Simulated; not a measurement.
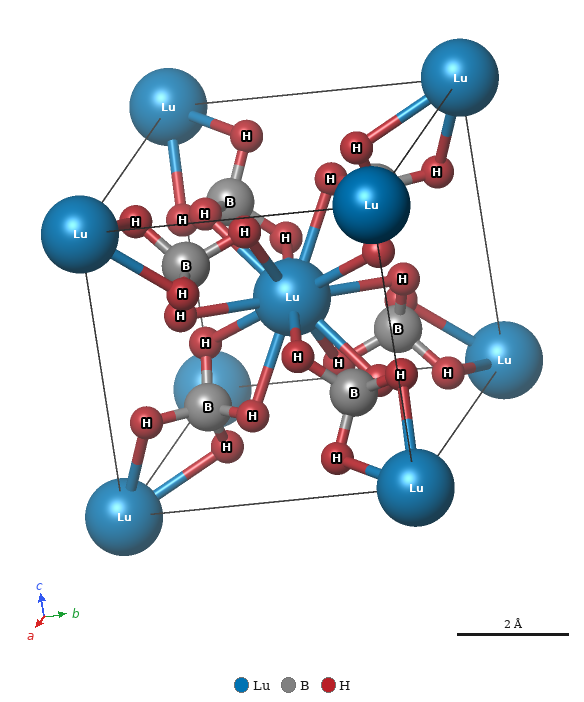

Fig. 1: The structure (ball-and-stick view of the cell of the calculation, seen slightly off an axis).

# Run report: LuB₃H₁₂, field-gradient calculation (part 1 of 2)

System: LuB₃H₁₂ (Fm-3c, 32 atoms in the cell).
Method: DFT, PBE, plane-wave PAW, default files, scalar-relativistic, no spin polarisation.

The structure derives from a Materials Project entry.

### Input
```yaml
crystal:
  lattice:
    - [0.0, 5.382871, 5.382871]
    - [5.382871, 0.0, 5.382871]
    - [5.382871, 5.382871, 0.0]
  atoms:
    - { symbol: Lu, position: [0.5, 0.5, 0.5] }
    - { symbol: Lu, position: [0.0, 0.0, 0.0] }
    - { symbol: B, position: [0.75, 0.75, 0.25] }
    - { symbol: B, position: [0.25, 0.25, 0.75] }
    - { symbol: B, position: [0.75, 0.25, 0.75] }
    - { symbol: B, position: [0.25, 0.75, 0.25] }
    - { symbol: B, position: [0.25, 0.75, 0.75] }
    - { symbol: B, position: [0.75, 0.25, 0.25] }
    - { symbol: H, position: [0.217554, 0.408176, 0.591824] }
    - { symbol: H, position: [0.782446, 0.591824, 0.408176] }
    - { symbol: H, position: [0.591824, 0.782446, 0.217554] }
    - { symbol: H, position: [0.408176, 0.217554, 0.782446] }
    - { symbol: H, position: [0.408176, 0.591824, 0.217554] }
    - { symbol: H, position: [0.591824, 0.408176, 0.782446] }
    - { symbol: H, position: [0.782446, 0.217554, 0.591824] }
    - { symbol: H, position: [0.217554, 0.782446, 0.408176] }
    - { symbol: H, position: [0.591824, 0.217554, 0.408176] }
    - { symbol: H, position: [0.408176, 0.782446, 0.591824] }
    - { symbol: H, position: [0.217554, 0.591824, 0.782446] }
    - { symbol: H, position: [0.782446, 0.408176, 0.217554] }
    - { symbol: H, position: [0.908176, 0.717554, 0.091824] }
    - { symbol: H, position: [0.091824, 0.282446, 0.908176] }
    - { symbol: H, position: [0.282446, 0.091824, 0.717554] }
    - { symbol: H, position: [0.717554, 0.908176, 0.282446] }
    - { symbol: H, position: [0.091824, 0.908176, 0.717554] }
    - { symbol: H, position: [0.908176, 0.091824, 0.282446] }
    - { symbol: H, position: [0.717554, 0.282446, 0.091824] }
    - { symbol: H, position: [0.282446, 0.717554, 0.908176] }
    - { symbol: H, position: [0.717554, 0.091824, 0.908176] }
    - { symbol: H, position: [0.282446, 0.908176, 0.091824] }
    - { symbol: H, position: [0.091824, 0.717554, 0.282446] }
    - { symbol: H, position: [0.908176, 0.282446, 0.717554] }
kpoints:
  mp_grid: { grid: [5, 5, 5] }
scf:
  occupations: { method: fermi_dirac, width: 0.02 }
hamiltonian:
  xc: pbe
  pseudopotentials: { kind: paw }
output:
  forces: true
  stress: true
  populations: true
  efg:
    quadrupole_moments_barn: { Lu: 3.49, B: 0.04059, H: 0.00285783 }
    contact_densities: true
  write_density: true
  write_potential: true
  elf: true
  volumetric_format: npy
```

Run as:
```bash
dft run input.yaml --threads 1 --pin off --max-ram 2560MiB --backend cpu --events-out ev --progress --plain --runs-dir out
```

### Log
```
Lu: projections on atomic orbitals take those of the free atom [Kr 4d10] 4f14 5s2 5p6 5d1 6s2, of charge +0.00 (hamiltonian.pseudopotentials.projection_atoms); the dataset's partial waves leave at most 5.1e-5 of an orbital's norm unspanned inside its sphere
Lu: output.efg is read without spin–orbit coupling, which moves field gradients at and beside such atoms by some per cent and up to a factor of two; PAW files take it under magnetization.noncollinear and magnetization.spin_orbit
Engine: dft, x86_64-unknown-linux-gnu
Pseudopotentials: kind: paw
Pseudopotential: Lu, paw, valence charge 25, recommended cutoff 420 eV (normal), Lu.paw
Pseudopotential: B, paw, valence charge 3, recommended cutoff 420 eV (normal), B.paw
Pseudopotential: H, paw, valence charge 1, recommended cutoff 420 eV (normal), H.paw
Functional definition: PBE
  parameter kappa = 0.804
  parameter beta = 0.06672455060314922
  exchange = pbe_x(kappa = kappa, mu = beta*pi^2/3)
  correlation = pbe_c(beta = beta)
Crystal: 32 atoms, lattice volume = 311.941 Å³
Basis set: ecut = 420 eV, 6081 PW (Γ), exchange–correlation on 108×108×108 points (8 copies of the dense FFT grid, shifted against one another)
Bands: 78, of which v1, the nominal top of the filled ones, is band 46 counted from 1 (45 counted from 0)
Symmetry: 48 space group operations
Space group: Fm-3c (ITA 226), of the structure as read, at distance tolerance 6.8e-5 Å
k-points: 10 of 125
Non-local potential: Lu, projectors of the file, l = 0: 3, l = 1: 2, l = 2: 2, l = 3: 3
Non-local potential: B, projectors of the file, l = 0: 2, l = 1: 2, l = 2: 1
Non-local potential: H, projectors of the file, l = 0: 2, l = 1: 1
PAW form: soft (Blöchl's): semilocal exchange-correlation on the pseudo side does not see the compensation charge
PAW one-centre angular grid: Lu, 590 points (default); XC on 64 Gauss nodes
PAW one-centre angular grid: B, 110 points (default); XC on 64 Gauss nodes
PAW one-centre angular grid: H, 110 points (default); XC on 64 Gauss nodes
Initial density: superposition of atomic densities (neutral atoms: chi_scale 0, normalization atom), corrected by the library's trained network
Initial wavefunctions: pseudopotential atomic-orbital guess
Functional: x = pbe(κ = 0.804, μ = 0.2195149727645171), c = pbe(β = 0.06672455060314922)
SCF iter   1: F=—  HF=-30790.182798 eV  |F-HF|=—  |Δ(HF+E_count)|=         —  Δρ=3.44e-3  dr2=2.52e-2  ethr=1.77e-3  ⟨swp⟩=6.0  Hψ=3532  notcnv=0  defer=96
preconditioner: auto → Resta (q_TF=auto, 2.226 Å⁻¹)  ε∞=3.4  [insulator: Δε(μ)=4.650 eV  Ē_g=11.845 eV  σ=0.020 eV  W_gap=1.00  n_scr=58 (ndim 8)  ℏωp=18.3 eV  f_vac=0.241  D(μ)=0.00/eV (n_scr^D=0)  ε∞_Penn≈3.4  vacuum switching on, ρ_ref=1.0e-2 e/Å³]
SCF iter   2: F=—  HF=-30790.187338 eV  |F-HF|=—  |Δ(HF+E_count)|=   4.54e-3  Δρ=1.53e-3  dr2=5.64e-3  ethr=2.74e-5  ⟨swp⟩=2.2  Hψ=1396  notcnv=0  defer=262
SCF iter   3: F=—  HF=-30790.190637 eV  |F-HF|=—  |Δ(HF+E_count)|=   3.30e-3  Δρ=1.01e-3  dr2=1.87e-3  ethr=6.13e-6  ⟨swp⟩=2.2  Hψ=1006  notcnv=0  defer=262
SCF iter   4: F=—  HF=-30790.190170 eV  |F-HF|=—  |Δ(HF+E_count)|=   4.67e-4  Δρ=1.84e-4  dr2=1.03e-4  ethr=2.04e-6  ⟨swp⟩=2.0  Hψ=905  notcnv=0  defer=262
SCF iter   5: F=—  HF=-30790.190211 eV  |F-HF|=—  |Δ(HF+E_count)|=   4.07e-5  Δρ=5.08e-5  dr2=8.76e-6  ethr=1.12e-7  ⟨swp⟩=2.0  Hψ=897  notcnv=0  defer=262
SCF iter   6: F=—  HF=-30790.190126 eV  |F-HF|=—  |Δ(HF+E_count)|=   8.46e-5  Δρ=5.99e-6  dr2=2.02e-7  ethr=9.53e-9  ⟨swp⟩=2.0  Hψ=898  notcnv=0  defer=262
SCF iter   7: F=-30790.190126 eV  HF=-30790.190126 eV  |F-HF|=9.96e-9  |Δ(HF+E_count)|=   1.28e-7  Δρ=1.88e-6  dr2=1.33e-8  ethr=1.09e-10  ⟨swp⟩=20.7  Hψ=7038  notcnv=0
SCF 1 converged in 7 iterations: F = -30790.190126 eV  dr2 = 1.33e-8
  greatest PAW one-centre occupation: 0.998 electrons in one spin orbital (limit 2), on the Lu atom at site 1 (counted from 0), in its partial waves of l = 0
```

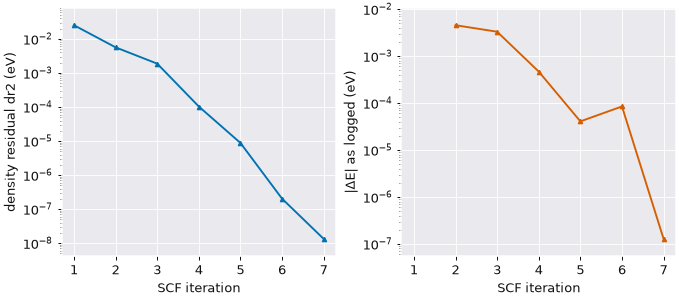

Fig. 2: Convergence of the self-consistent field: density residual dr2 and size of the energy change against the SCF iteration. The residual falls at every step.

```
WARN: The input density's exchange-correlation potential varies sharply where the density is thin. Do not read a vacuum level from v_tot or v_xc, or from such a field of the output density. On a cell that repeats whose density bears no net charge and no dipole along the vacuum's axis use v_es (v_loc + v_h of the components); under efield.dipole_correction with no amplitude use v_es + v_field, which holds any external_charges[].barrier, or the levels of the report's work_function block, which leave it out; under a non-zero efield.amplitude the vacuum is tilted and has no level; on a cell that repeats and bears such a dipole with no correction it is tilted too, and efield.dipole_correction with no amplitude gives each side of its ramp a level where efield: is served; in a cell that repeats whose density bears a net charge (total_charge, or a fill off its count) it is curved and has none; of a slab under crystal.periodic whose density bears no net charge use v_es, which has a level on each side, short of where the two are joined; of another it falls or rises all the way out and has none; of a slab beside external_charges read slab_vacuum_level instead, which it has where they leave it neutral. The grid or the basis barely resolves most such structure, and the values can differ between equally converged runs; as a rule a tighter scf.convergence.dr2_threshold does not remove it. Where the density itself ripples (under the LDA too) a higher basis.ecutwfc lessens it. The files hold the spikes' plane waves up to the density's cutoff. Files: v_tot and the like, and their columns of v_z.tsv (output.write_potential); v_xc and the like, and their columns of v_comp_z.tsv (output.write_potential_components); where files of the output density stand in their place, no point of their own thin density is over the threshold below, and this is of outcome.potential() and, of a run that writes arrays (npy), the arrays of these names. Measured: with its Gaussian average of σ = 0.25 Å subtracted twice, the exchange-correlation potential is over 0.1 eV at 784 of the grid points where the equally averaged density (valence and model cores) is under 1e-3 e/Å³, and 1.11 eV at the most among them, at an averaged density of 2.8e-4 e/Å³. See output.write_potential in the manual, Limitations
SCF converged after 7 iterations
Free energy (F): -30790.190126 eV
Harris-Foulkes:  -30790.190126 eV  (|F-HF|=9.96e-9)
Internal energy: -30790.190126 eV  (E = F + TS)
E sigma→0 (E₀):  -30790.190126 eV
Fermi energy:    1.514677 eV
--- Per-component energies (eV) ---
  E_band       = -787.794476
  E_kinetic    = 1465.581821
  E_local      = -21106.073019  (includes V_loc(G=0)·N_el)
  E_nonlocal   = 1258.574319
  E_hartree    = 8972.133922
  E_xc         = -848.350659
  E_vxc        = -1027.587066  (∫ρ·V_xc dr)
  E_paw        = -15231.514983  (= ΣΔE_a)
  E_vpaw       = 677.472663  (= ΣTr[D̂ρ^β])
  E_aug_tail   = -0.032082  (compensation charges beyond the density's cutoff)
  E_ewald      = -5300.509445
  E_smearing   = -0.000000  (= −TS)
  E_closure    = -0.000000  (closes the sum)
  Σ components = -30790.190126   (vs F -30790.190126, Δ=0.00e0)
--- Forces (eV/Å), atoms counted from 1 ---
  atom   1  Lu     0.00000000    -0.00000000    -0.00000000
  atom   2  Lu     0.00000000     0.00000000     0.00000000
  atom   3  B      0.00000000     0.00000000     0.00000000
  atom   4  B      0.00000000    -0.00000000    -0.00000000
  atom   5  B     -0.00000000     0.00000000     0.00000000
  atom   6  B      0.00000000     0.00000000    -0.00000000
  atom   7  B     -0.00000000    -0.00000000    -0.00000000
  atom   8  B     -0.00000000     0.00000000     0.00000000
  atom   9  H     -0.00000000    -0.00652099    -0.01720016
  atom  10  H      0.00000000     0.00652099     0.01720016
  atom  11  H     -0.00000000    -0.00652099     0.01720016
  atom  12  H      0.00000000     0.00652099    -0.01720016
  atom  13  H     -0.00652099    -0.01720016     0.00000000
  atom  14  H      0.00652099     0.01720016    -0.00000000
  atom  15  H     -0.00652099     0.01720016    -0.00000000
  atom  16  H      0.00652099    -0.01720016    -0.00000000
  atom  17  H     -0.01720016    -0.00000000    -0.00652099
  atom  18  H      0.01720016     0.00000000     0.00652099
  atom  19  H      0.01720016     0.00000000    -0.00652099
  atom  20  H     -0.01720016    -0.00000000     0.00652099
  atom  21  H     -0.00652099     0.00000000    -0.01720016
  atom  22  H      0.00652099    -0.00000000     0.01720016
  atom  23  H     -0.00652099     0.00000000     0.01720016
  atom  24  H      0.00652099    -0.00000000    -0.01720016
  atom  25  H     -0.01720016    -0.00652099     0.00000000
  atom  26  H      0.01720016     0.00652099     0.00000000
  atom  27  H      0.01720016    -0.00652099     0.00000000
  atom  28  H     -0.01720016     0.00652099    -0.00000000
  atom  29  H      0.00000000    -0.01720016    -0.00652099
  atom  30  H     -0.00000000     0.01720016     0.00652099
  atom  31  H     -0.00000000     0.01720016    -0.00652099
  atom  32  H      0.00000000    -0.01720016     0.00652099
  max |Σ_I F_I| component: 1.04e-17 eV/Å
--- Stress (GPa, compression-positive) ---
        0.382190      -0.000000      -0.000000
        0.000000       0.382190      -0.000000
       -0.000000      -0.000000       0.382190
  P = ⅓ Tr σ = 0.3822 GPa (3.822 kbar)
--- PAW observables at the nuclei: V_zz in 10²¹ V/m², potentials from the cell's mean, atoms counted from 1 ---
  atom   1  Lu V_zz =    -0.000000   η = 0.0000   by run symmetry: forbidden   C_q = -0.0000 MHz
            electrostatic potential = -13856.059417 V   contact ρ = 6964804.546868 e/Å³
  atom   2  Lu V_zz =    -0.000000   η = 0.0000   by run symmetry: forbidden   C_q = -0.0000 MHz
            electrostatic potential = -13856.059417 V   contact ρ = 6964804.546868 e/Å³
  atom   3  B  V_zz =    +0.038219   η = 0.0000   by run symmetry: allowed   C_q = +0.0375 MHz
            electrostatic potential = -319.365688 V   contact ρ = 486.207046 e/Å³
  atom   4  B  V_zz =    +0.038219   η = 0.0000   by run symmetry: allowed   C_q = +0.0375 MHz
            electrostatic potential = -319.365688 V   contact ρ = 486.207046 e/Å³
  atom   5  B  V_zz =    +0.038219   η = 0.0000   by run symmetry: allowed   C_q = +0.0375 MHz
            electrostatic potential = -319.365688 V   contact ρ = 486.207046 e/Å³
  atom   6  B  V_zz =    +0.038219   η = 0.0000   by run symmetry: allowed   C_q = +0.0375 MHz
            electrostatic potential = -319.365688 V   contact ρ = 486.207046 e/Å³
  atom   7  B  V_zz =    +0.038219   η = 0.0000   by run symmetry: allowed   C_q = +0.0375 MHz
            electrostatic potential = -319.365688 V   contact ρ = 486.207046 e/Å³
  atom   8  B  V_zz =    +0.038219   η = 0.0000   by run symmetry: allowed   C_q = +0.0375 MHz
            electrostatic potential = -319.365688 V   contact ρ = 486.207046 e/Å³
  atom   9  H  V_zz =    +1.660638   η = 0.2328   by run symmetry: allowed   C_q = +0.1148 MHz
            electrostatic potential = -37.227582 V   contact ρ = 3.138716 e/Å³
  atom  10  H  V_zz =    +1.660638   η = 0.2328   by run symmetry: allowed   C_q = +0.1148 MHz
            electrostatic potential = -37.227582 V   contact ρ = 3.138716 e/Å³
  atom  11  H  V_zz =    +1.660638   η = 0.2328   by run symmetry: allowed   C_q = +0.1148 MHz
            electrostatic potential = -37.227582 V   contact ρ = 3.138716 e/Å³
  atom  12  H  V_zz =    +1.660638   η = 0.2328   by run symmetry: allowed   C_q = +0.1148 MHz
            electrostatic potential = -37.227582 V   contact ρ = 3.138716 e/Å³
  atom  13  H  V_zz =    +1.660638   η = 0.2328   by run symmetry: allowed   C_q = +0.1148 MHz
            electrostatic potential = -37.227582 V   contact ρ = 3.138716 e/Å³
  atom  14  H  V_zz =    +1.660638   η = 0.2328   by run symmetry: allowed   C_q = +0.1148 MHz
            electrostatic potential = -37.227582 V   contact ρ = 3.138716 e/Å³
  atom  15  H  V_zz =    +1.660638   η = 0.2328   by run symmetry: allowed   C_q = +0.1148 MHz
            electrostatic potential = -37.227582 V   contact ρ = 3.138716 e/Å³
  atom  16  H  V_zz =    +1.660638   η = 0.2328   by run symmetry: allowed   C_q = +0.1148 MHz
            electrostatic potential = -37.227582 V   contact ρ = 3.138716 e/Å³
  atom  17  H  V_zz =    +1.660638   η = 0.2328   by run symmetry: allowed   C_q = +0.1148 MHz
            electrostatic potential = -37.227582 V   contact ρ = 3.138716 e/Å³
  atom  18  H  V_zz =    +1.660638   η = 0.2328   by run symmetry: allowed   C_q = +0.1148 MHz
            electrostatic potential = -37.227582 V   contact ρ = 3.138716 e/Å³
  atom  19  H  V_zz =    +1.660638   η = 0.2328   by run symmetry: allowed   C_q = +0.1148 MHz
            electrostatic potential = -37.227582 V   contact ρ = 3.138716 e/Å³
  atom  20  H  V_zz =    +1.660638   η = 0.2328   by run symmetry: allowed   C_q = +0.1148 MHz
            electrostatic potential = -37.227582 V   contact ρ = 3.138716 e/Å³
  atom  21  H  V_zz =    +1.660638   η = 0.2328   by run symmetry: allowed   C_q = +0.1148 MHz
            electrostatic potential = -37.227582 V   contact ρ = 3.138716 e/Å³
  atom  22  H  V_zz =    +1.660638   η = 0.2328   by run symmetry: allowed   C_q = +0.1148 MHz
            electrostatic potential = -37.227582 V   contact ρ = 3.138716 e/Å³
  atom  23  H  V_zz =    +1.660638   η = 0.2328   by run symmetry: allowed   C_q = +0.1148 MHz
```

Timing: the run behind this (32 atoms in its input) took 9.9 s on one thread of AMD EPYC 9R45 (Zen 5). The host was shared, and the program was a development build.
